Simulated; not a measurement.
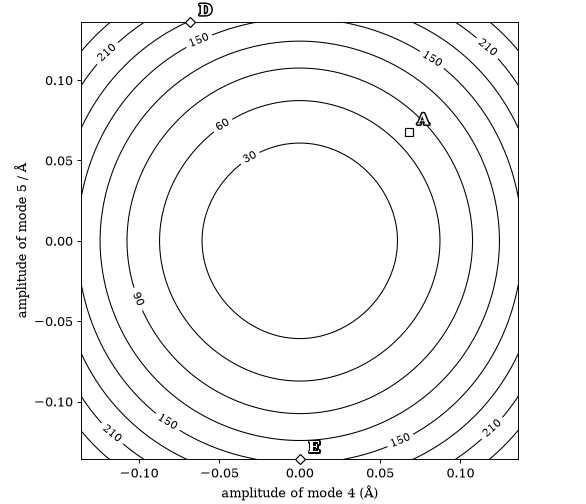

Rh (Fm-3m, No. 225; 2 atoms in the cell). The energy is mapped over two normal modes frozen in (zone-centre modes of the 2-atom cell of this scan, which folds in the wave vector (0, 0, 1/2) of the primitive cell). The first coordinate is: amplitude of mode 4 (146 cm⁻¹), largest displacement; the second: amplitude of mode 5 (146 cm⁻¹), largest displacement. Nothing is relaxed (the cell and all other modes fixed). The grid has 5 × 5 points; 13 points were computed and 12 follow by symmetry. Points are written as (first, second). Energies: meV per cell, counted from the lowest grid point. Theory: DFT LDA, scalar-relativistic, plane waves, PAW. Settings: cutoff 420 eV, k-mesh 21×21×20 in the order of the run's cell vectors, gaussian smearing 0.15 eV, no spin polarisation.

The picture shows contour lines labelled in meV, lettered points. Between grid points the surface is interpolated.

### Rank the lettered points by energy, lowest first.

A (74 meV), E (144 meV), D (178 meV).

PAW datasets: the set soft_1.

Cost: the run behind this (2 atoms in its input) took 16 min on 2 threads of Arm Neoverse V1. Command: `dft run input.yaml --threads 2 --pin off --max-ram 4096MiB --backend cpu --events-out ev --progress --plain --runs-dir out`. The host was shared with other jobs. The program was a development build.
